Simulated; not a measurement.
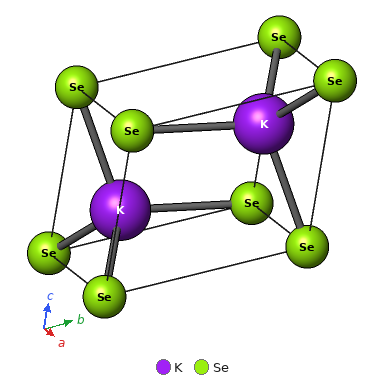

System: K₂Se, space group Fm-3m (No. 225). The picture shows the cell.

Structure:
```yaml
crystal:
  lattice:
    - [0.00000, 3.80219, 3.80219]
    - [3.80219, 0.00000, 3.80219]
    - [3.80219, 3.80219, 0.00000]
  atoms:
    - { symbol: K, position: [0.25000, 0.25000, 0.25000] }
    - { symbol: K, position: [0.75000, 0.75000, 0.75000] }
    - { symbol: Se, position: [0.00000, 0.00000, 0.00000] }
```

Calculation: Born effective charges by linear response at the zone centre, in units of the proton charge, Cartesian axes of the given cell; DFT, PBEsol, plane waves, PAW. Level: PBEsol, no spin polarisation.

periodic directions 3; potentials PAW; wave cutoff 420 eV; k mesh 6×6×6.

Describe the result: the mean Born effective charge of each atom. The cases: K 1; K 2; Se.

The largest in size is that of Se, −1.90 e, and the charges add up to 0.00 e. The charges are isotropic.

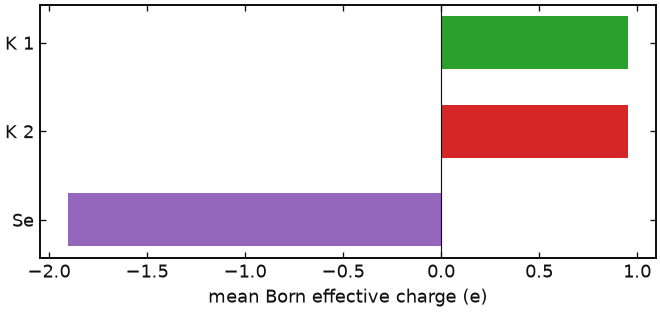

The PBEsol phonon run behind this took 87 s (wall time) on 2 threads of Arm Neoverse N1. Launch command: `dft run input.yaml --threads 2 --pin off --max-ram 2211MiB --backend cpu --events-out ev --progress --plain --runs-dir out`. The host was shared with other jobs. The program was a development build.
